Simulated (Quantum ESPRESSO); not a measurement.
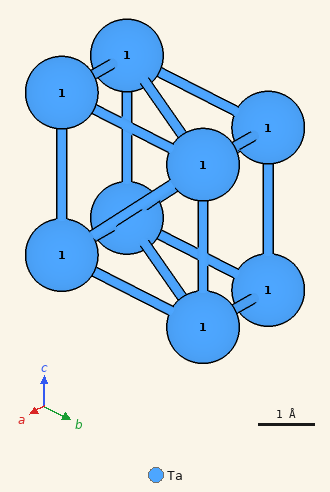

*The input geometry (ball-and-stick view of the reduced cell, seen slightly off an axis; atoms are numbered from 1 in the order of the input). An atom can appear more than once, as a periodic image.*

Near neighbours in the periodic cell (some may lie outside the picture): Ta has 12 Ta at 2.96 to 3.01 Å.

**Fields calculation, with input and output: Ta**

The run: fields calculation of Ta (P-1, 1 atom in the cell). Method and program: Kohn-Sham DFT of a periodic cell, BLYP, PseudoDojo 0.4 SR PBE stringent, no spin polarisation (Quantum ESPRESSO 7.5).

The structure derives from an entry of the Crystallography Open Database.

Log
```
This program is part of the open-source Quantum ESPRESSO suite
     for quantum simulation of materials; please cite
         "P. Giannozzi et al., J. Phys.:Condens. Matter 21 395502 (2009);
         "P. Giannozzi et al., J. Phys.:Condens. Matter 29 465901 (2017);
         "P. Giannozzi et al., J. Chem. Phys. 152 154105 (2020);
          URL
     in publications or presentations arising from this work. More details at

     IMPORTANT: XC functional enforced from input :
     Exchange-correlation= BLYP
                           (   1   3   1   3   0   0   0)
     Any further DFT definition will be discarded
     Please, verify this is what you really want

     Message from routine setup:
     using ibrav=0 with symmetry is DISCOURAGED, use correct ibrav instead

     G-vector sticks info
     --------------------
     sticks:   dense  smooth     PW     G-vecs:    dense   smooth      PW
     Sum        1149    1149    349                26019    26019    4355

     Using Slab Decomposition

     bravais-lattice index     =            0
     lattice parameter (alat)  =       5.5978  a.u.
     unit-cell volume          =     126.7676 (a.u.)^3
     number of atoms/cell      =            1
     number of atomic types    =            1
     number of electrons       =        27.00
     number of Kohn-Sham states=           21
     kinetic-energy cutoff     =     132.0000  Ry
     charge density cutoff     =     528.0000  Ry
     scf convergence threshold =      2.0E-10
     mixing beta               =       0.5000
     number of iterations used =            8  plain     mixing
     Exchange-correlation= BLYP
                           (   1   3   1   3   0   0   0)

     celldm(1)=   5.597761  celldm(2)=   0.000000  celldm(3)=   0.000000
     celldm(4)=   0.000000  celldm(5)=   0.000000  celldm(6)=   0.000000

     crystal axes: (cart. coord. in units of alat)
               a(1) = (  -0.001220   0.709710   0.704493 )
               a(2) = (   0.706086  -0.002767   0.706040 )
               a(3) = (   0.713891   0.719062  -0.010571 )

     reciprocal axes: (cart. coord. in units 2 pi/alat)
               b(1) = ( -0.702433  0.707750  0.705253 )
               b(2) = (  0.711316 -0.695876  0.702261 )
               b(3) = (  0.696035  0.689478 -0.693379 )

     PseudoPot. # 1 for Ta read from file:
     Ta.upf
     Pseudo is Norm-conserving + core correction, Zval = 27.0
     Generated using ONCVPSP code by D. R. Hamann
     Using radial grid of 1450 points,  8 beta functions with:
                l(1) =   0
                l(2) =   0
                l(3) =   1
                l(4) =   1
                l(5) =   2
                l(6) =   2
                l(7) =   3
                l(8) =   3

     atomic species   valence    mass     pseudopotential
     Ta               27.00   180.94790     Ta( 1.00)

      2 Sym. Ops., with inversion, found

   Cartesian axes

     site n.     atom                  positions (alat units)
         1        Ta     tau(   1) = (   0.0000000   0.0000000   0.0000000  )

     number of k points=   365  Methfessel-Paxton smearing, width (Ry)=  0.0100

     Number of k-points >= 100: set verbosity='high' to print them.

     Dense  grid:    26019 G-vectors     FFT dimensions: (  45,  45,  45)

     Initial potential from superposition of free atoms

     starting charge      26.9991, renormalised to      27.0000
     Starting wfcs are random

     Self-consistent Calculation

     iteration #  1     ecut=   132.00 Ry     beta= 0.50
     Davidson diagonalization with overlap
     ethr =  1.00E-02,  avg # of iterations = 12.4

     Threshold (ethr) on eigenvalues was too large:
     Diagonalizing with lowered threshold

     Davidson diagonalization with overlap
     ethr =  1.12E-04,  avg # of iterations =  2.7

     total energy              =    -647.74621235 Ry
     estimated scf accuracy    <       0.02771216 Ry

     iteration #  2     ecut=   132.00 Ry     beta= 0.50
     Davidson diagonalization with overlap
     ethr =  1.03E-04,  avg # of iterations =  2.0

     total energy              =    -647.75117082 Ry
     estimated scf accuracy    <       0.00175975 Ry

     iteration #  3     ecut=   132.00 Ry     beta= 0.50
     Davidson diagonalization with overlap
     ethr =  6.52E-06,  avg # of iterations =  2.2

     total energy              =    -647.75130485 Ry
     estimated scf accuracy    <       0.00036102 Ry

     iteration #  4     ecut=   132.00 Ry     beta= 0.50
     Davidson diagonalization with overlap
     ethr =  1.34E-06,  avg # of iterations =  2.1

     total energy              =    -647.75132697 Ry
     estimated scf accuracy    <       0.00000693 Ry

     iteration #  5     ecut=   132.00 Ry     beta= 0.50
     Davidson diagonalization with overlap
     ethr =  2.57E-08,  avg # of iterations =  2.0

     total energy              =    -647.75132774 Ry
     estimated scf accuracy    <       0.00000201 Ry

     iteration #  6     ecut=   132.00 Ry     beta= 0.50
     Davidson diagonalization with overlap
     ethr =  7.44E-09,  avg # of iterations =  2.0

     total energy              =    -647.75132821 Ry
     estimated scf accuracy    <       0.00000009 Ry

     iteration #  7     ecut=   132.00 Ry     beta= 0.50
     Davidson diagonalization with overlap
     ethr =  3.35E-10,  avg # of iterations =  2.0

     total energy              =    -647.75132823 Ry
     estimated scf accuracy    <          2.5E-09 Ry

     iteration #  8     ecut=   132.00 Ry     beta= 0.50
     Davidson diagonalization with overlap
     ethr =  9.17E-12,  avg # of iterations =  3.0

     total energy              =    -647.75132823 Ry
     estimated scf accuracy    <          2.9E-09 Ry

     iteration #  9     ecut=   132.00 Ry     beta= 0.50
     Davidson diagonalization with overlap
     ethr =  9.17E-12,  avg # of iterations =  2.0

     End of self-consistent calculation

     Number of k-points >= 100: set verbosity='high' to print the bands.

     the Fermi energy is    23.2331 ev

!    total energy              =    -647.75132823 Ry
     estimated scf accuracy    <          8.0E-11 Ry
     smearing contrib. (-TS)   =       0.00005150 Ry
     internal energy E=F+TS    =    -647.75137973 Ry

     The total energy is F=E-TS. E is the sum of the following terms:
     one-electron contribution =    -320.90265011 Ry
     hartree contribution      =     196.45363846 Ry
     xc contribution           =    -104.18120976 Ry
     ewald contribution        =    -419.12115832 Ry

     convergence has been achieved in   9 iterations

     Forces acting on atoms (cartesian axes, Ry/au):

     atom    1 type  1   force =     0.00000000    0.00000000    0.00000000

     Total force =     0.000000     Total SCF correction =     0.000000

     Computing stress (Cartesian axis) and pressure

          total   stress  (Ry/bohr**3)                   (kbar)     P=       54.72
   0.00035388  -0.00003043   0.00004661           52.06       -4.48        6.86
  -0.00003043   0.00039091   0.00003535           -4.48       57.50        5.20
   0.00004661   0.00003535   0.00037115            6.86        5.20       54.60

=------------------------------------------------------------------------------=
   JOB DONE.
=------------------------------------------------------------------------------=
```

File pp_density.out
```
This program is part of the open-source Quantum ESPRESSO suite
     for quantum simulation of materials; please cite
         "P. Giannozzi et al., J. Phys.:Condens. Matter 21 395502 (2009);
         "P. Giannozzi et al., J. Phys.:Condens. Matter 29 465901 (2017);
         "P. Giannozzi et al., J. Chem. Phys. 152 154105 (2020);
          URL
     in publications or presentations arising from this work. More details at

     ./tmp/pwscf.save/

     IMPORTANT: XC functional enforced from input :
     Exchange-correlation= BLYP
                           (   1   3   1   3   0   0   0)
     Any further DFT definition will be discarded
     Please, verify this is what you really want

     G-vector sticks info
     --------------------
     sticks:   dense  smooth     PW     G-vecs:    dense   smooth      PW
     Sum        1149    1149    349                26019    26019    4355

     Using Slab Decomposition

     Calling punch_plot, plot_num =   0
     Writing data to file  density.dat
     Reading data from file  density.dat

     Writing data to be plotted to file density.cube
     Plot Type: 3D                     Output format: Gaussian cube

=------------------------------------------------------------------------------=
   JOB DONE.
=------------------------------------------------------------------------------=
```

File pp_potential.out
```
This program is part of the open-source Quantum ESPRESSO suite
     for quantum simulation of materials; please cite
         "P. Giannozzi et al., J. Phys.:Condens. Matter 21 395502 (2009);
         "P. Giannozzi et al., J. Phys.:Condens. Matter 29 465901 (2017);
         "P. Giannozzi et al., J. Chem. Phys. 152 154105 (2020);
          URL
     in publications or presentations arising from this work. More details at

     ./tmp/pwscf.save/

     IMPORTANT: XC functional enforced from input :
     Exchange-correlation= BLYP
                           (   1   3   1   3   0   0   0)
     Any further DFT definition will be discarded
     Please, verify this is what you really want

     G-vector sticks info
     --------------------
     sticks:   dense  smooth     PW     G-vecs:    dense   smooth      PW
     Sum        1149    1149    349                26019    26019    4355

     Using Slab Decomposition

     Calling punch_plot, plot_num =  11
     Writing data to file  potential.dat
     Reading data from file  potential.dat

     Writing data to be plotted to file potential.cube
     Plot Type: 3D                     Output format: Gaussian cube

=------------------------------------------------------------------------------=
   JOB DONE.
=------------------------------------------------------------------------------=
```

File pp_elf.out
```
This program is part of the open-source Quantum ESPRESSO suite
     for quantum simulation of materials; please cite
         "P. Giannozzi et al., J. Phys.:Condens. Matter 21 395502 (2009);
         "P. Giannozzi et al., J. Phys.:Condens. Matter 29 465901 (2017);
         "P. Giannozzi et al., J. Chem. Phys. 152 154105 (2020);
          URL
     in publications or presentations arising from this work. More details at

     ./tmp/pwscf.save/

     IMPORTANT: XC functional enforced from input :
     Exchange-correlation= BLYP
                           (   1   3   1   3   0   0   0)
     Any further DFT definition will be discarded
     Please, verify this is what you really want

     G-vector sticks info
     --------------------
     sticks:   dense  smooth     PW     G-vecs:    dense   smooth      PW
     Sum        1149    1149    349                26019    26019    4355

     Using Slab Decomposition

     Calling punch_plot, plot_num =   8
     Message from routine do_elf_kin:
     elf/kin + US not fully implemented
     Writing data to file  elf.dat
     Reading data from file  elf.dat

     Writing data to be plotted to file elf.cube
     Plot Type: 3D                     Output format: Gaussian cube

=------------------------------------------------------------------------------=
   JOB DONE.
=------------------------------------------------------------------------------=
```

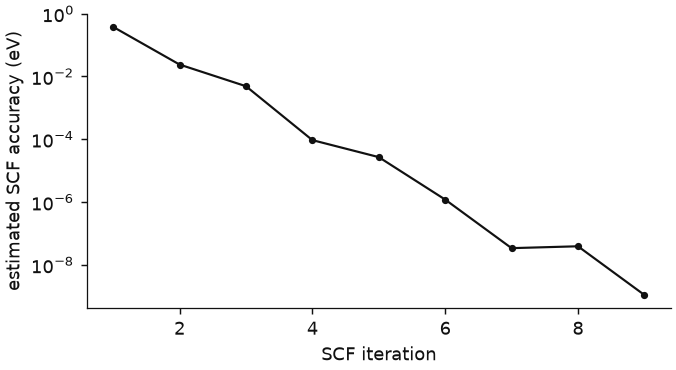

*Convergence of the self-consistent field: estimated SCF accuracy against the iteration.*

The field takes 9 iterations in all.

The run was set up as follows.

The input
```
&CONTROL
  calculation = 'scf'
  prefix = 'pwscf'
  outdir = './tmp'
  pseudo_dir = './pseudo'
  tprnfor = .true.
  tstress = .true.
  disk_io = 'low'
/
&SYSTEM
  ibrav = 0
  A = 2.96220766
  nat = 1
  ntyp = 1
  ecutwfc = 132
  nbnd = 21
  input_dft = 'blyp'
  occupations = 'smearing'
  smearing = 'mp'
  degauss = 0.00999582
/
&ELECTRONS
  conv_thr = 2d-10
  electron_maxstep = 120
  mixing_beta = 0.5
  startingwfc = 'random'
/
ATOMIC_SPECIES
Ta   180.9479 Ta.upf
CELL_PARAMETERS alat
  -0.0012198740    0.7097100039    0.7044928849
   0.7060862911   -0.0027668081    0.7060398190
   0.7138908722    0.7190615225   -0.0105713892
ATOMIC_POSITIONS alat
Ta     0.0000000000    0.0000000000    0.0000000000
K_POINTS automatic
9 9 9 0 0 0
```

File pp_density.in
```
&INPUTPP
  prefix = 'pwscf'
  outdir = './tmp'
  filplot = 'density.dat'
  plot_num = 0
/
&PLOT
  nfile = 1
  filepp(1) = 'density.dat'
  iflag = 3
  output_format = 6
  fileout = 'density.cube'
/
```

File pp_potential.in
```
&INPUTPP
  prefix = 'pwscf'
  outdir = './tmp'
  filplot = 'potential.dat'
  plot_num = 11
/
&PLOT
  nfile = 1
  filepp(1) = 'potential.dat'
  iflag = 3
  output_format = 6
  fileout = 'potential.cube'
/
```

File pp_elf.in
```
&INPUTPP
  prefix = 'pwscf'
  outdir = './tmp'
  filplot = 'elf.dat'
  plot_num = 8
/
&PLOT
  nfile = 1
  filepp(1) = 'elf.dat'
  iflag = 3
  output_format = 6
  fileout = 'elf.cube'
/
```

File pp_potential_ks.in
```
&INPUTPP
  prefix = 'pwscf'
  outdir = './tmp'
  filplot = 'potential_ks.dat'
  plot_num = 1
/
&PLOT
  nfile = 1
  filepp(1) = 'potential_ks.dat'
  iflag = 3
  output_format = 6
  fileout = 'potential_ks.cube'
/
```

Run as:
```bash
OMP_NUM_THREADS=1 pw.x -in pw.in > pw.out
OMP_NUM_THREADS=1 pp.x -in pp_density.in > pp_density.out
OMP_NUM_THREADS=1 pp.x -in pp_potential.in > pp_potential.out
OMP_NUM_THREADS=1 pp.x -in pp_elf.in > pp_elf.out
OMP_NUM_THREADS=1 pp.x -in pp_potential_ks.in > pp_potential_ks.out
```

Summary

```tsv
quantity	value
outcome	converged
space group (tolerance 0.01 Å)	P-1 (2)
electrons treated	27
free energy	−8813.1058 eV
Fermi energy	23.233 eV
gap on the k-point mesh	none (metallic)
pressure	5.47 GPa
largest force (length of the vector)	under 0.001 eV/Å
hardware	1 thread of Intel Xeon (Sapphire Rapids), 16 GiB of memory available, shared host
wall time	7.1 min
peak memory	0.44 GiB
```

Settings noted for this run: startingwfc set to random. Further notes kept with the run: potentials made for another functional. Points of doubt noted for this run: potentials made for another functional. Spin–orbit coupling is left out, which matters for Ta. The cell is under a pressure of 5.5 GPa at this level, so it is not at its volume of zero pressure.
